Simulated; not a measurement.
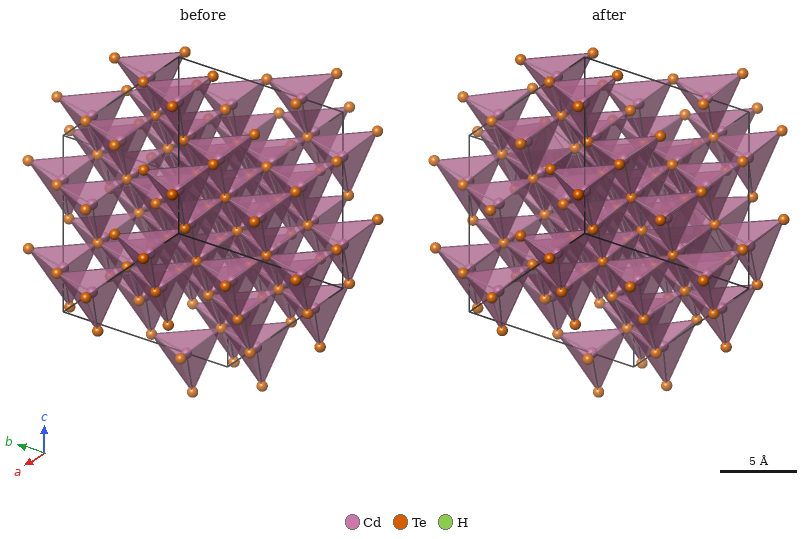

The structure of a defect cell of composition Cd$_{16}$Te$_{16}$H (cell charge −1) before (left) and after (right) a relaxation, at one scale.

A polyhedral model of the conventional cell (2 times the calculation's cell) (origin shifted), seen from a free direction. Lengths and directions refer to the drawn axes.

Case: H interstitial, charge -1, atoms relaxed at the host's cell.

Method: DFT PBE, scalar-relativistic, plane waves, PAW. (plane-wave cutoff 420 eV; k-point mesh 2 × 2 × 2; occupations gaussian; smearing width 0.01 eV; mesh shifted by (0.5, 0.5, 0.5); no spin polarisation; atoms relaxed in a fixed cell; force threshold 0.025 eV/Å; at most 45 steps)

Question: What changed between the two?

Answer: The largest moves, 0.45 Å, are those of Cd atoms. By element the largest moves are Cd 0.45 Å, Te 0.16 Å. H stays in place. The cell doesn't change. Near-neighbour distances that change, for instance: Cd–H 2.807 → 2.358 Å, Cd–Te 2.888 → 3.179 Å, Cd–Te 2.867 → 2.846 Å, Cd–Te 2.866 → 2.872 Å. Bond angles that change, for instance: Cd–Te–Cd 106.3° → 85.1°, Te–Cd–Te 107.9° → 97.3°, Te–Cd–Te 111.0° → 118.4°. After 4 geometry steps the energy has fallen by 0.603 eV per cell of the calculation. Largest force component: 0.31 eV/Å at the start, 0.014 eV/Å at the end. Cost: 98 s on 4 threads of Intel(R) Xeon(R) 6975P-C (Granite Rapids), on a shared host, peak memory 3.8 GiB.

Limits of the set-up: the cell is charged, on a uniform background, and energies carry no finite-size correction.
